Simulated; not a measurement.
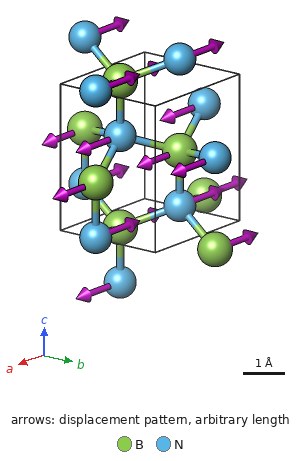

The lowest optical mode of a crystal of BN relaxed at 5 GPa, space group P6₃mc (No. 186), at the zone centre. The purple arrows give the relative displacements of the atoms. A ball-and-stick model of the cell of the calculation, seen from a free direction.

The calculation used DFT PBE, scalar-relativistic, plane waves, PAW.

The input:
```yaml
crystal:
  lattice:
    - [2.5433023928, 0.0, 0.0]
    - [-1.2716511964, 2.2025644816, 0.0]
    - [0.0, 0.0, 4.2063340361]
  atoms:
    - { symbol: B, position: [0.6666666667, 0.3333333333, 0.9997602446] }
    - { symbol: B, position: [0.3333333333, 0.6666666667, 0.4997602446] }
    - { symbol: "N", position: [0.6666666667, 0.3333333333, 0.6252397554] }
    - { symbol: "N", position: [0.3333333333, 0.6666666667, 0.1252397554] }
basis:
  ecutwfc: 420
kpoints:
  mp_grid: { grid: [12, 12, 6] }
hamiltonian:
  xc: pbe
scf:
  occupations: { method: fixed }
output:
  eigenvalues: true
phonons:
  method: dfpt
  dielectric: true
  rigid_motions: translations
  eigenvectors: true
```

Launched with:
```bash
dft run input.yaml --threads 1 --pin off --max-ram 3072MiB --backend cpu --events-out ev --progress --plain --runs-dir out
```

Frequencies are those without the non-analytic (LO–TO) term.

> Is the structure stable against all modes at this point?

Yes: this softest mode has a real frequency, and so have all others here. That speaks for this wave vector alone: the rest of the zone isn't judged here. This is the E₂ mode (doubly degenerate; one member of the set is drawn) at 14.2 THz, the lowest optical level, Raman-active by symmetry. All motion is along a; atoms of one kind move against one another, with no net shift of any sublattice; it mainly bends the B–N bonds; the kinetic energy is shared as N 60 %, B 40 %.

Time and hardware: the PBE phonon run behind this took 70 s of wall time on one thread of AMD EPYC 7R43 (Zen 3), with a peak memory of 0.66 GiB. The host was shared, and the program was a development build.
